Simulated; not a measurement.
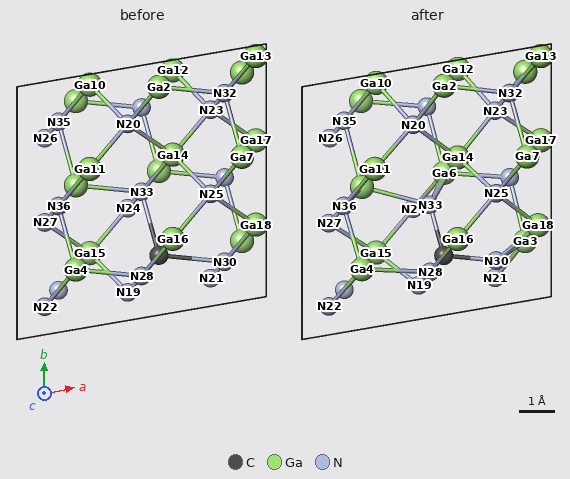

The structure of a defect cell of composition Ga17CN18 before (left) and after (right) a relaxation, at one scale.

Style: ball-and-stick. Shown: the cell of the calculation (origin shifted), along the c axis.

Computed with DFT PBEsol, scalar-relativistic, plane waves, PAW. (plane-wave cutoff 420 eV; k-point mesh 2 × 2 × 2; occupations gaussian; smearing width 0.02 eV; mesh shifted by (0.5, 0.5, 0.5); collinear spin; atoms relaxed in a fixed cell; force threshold 0.03 eV/Å; at most 40 steps)

Q: What changed between the two?

A: The largest moves, 0.40 Å, are those of N atoms. By element the largest moves are N 0.40 Å, Ga 0.08 Å, C 0.01 Å. The lattice vectors keep their values. Some distances before and after: C–N 1.946 → 1.553 Å, C–N 1.953 → 1.569 Å, Ga–N 1.946 → 2.069 Å, Ga–N 1.946 → 2.045 Å. Among the angles between lasting bonds that change: Ga–N–Ga 109.8° → 99.2°, Ga–N–Ga 109.2° → 98.8°, Ga–N–Ga 109.8° → 100.4°. After 6 accepted moves (9 points after the start) the energy has fallen by 2.159 eV per cell of the calculation. The largest force component goes from 1.5 to 0.0085 eV/Å. The line search rejected the trial steps at points 6, 8 of the run, counted from 0. 1 step only repeated the SCF at the same geometry. The run took 110 s on 8 threads of Arm Neoverse V2 (shared host), peak memory 1.8 GiB.

Limits of the set-up: the k-point mesh is coarse for a cell with partly filled bands; the periodic images lie only 7.6 Å apart, so the values are limited by the cell's size.
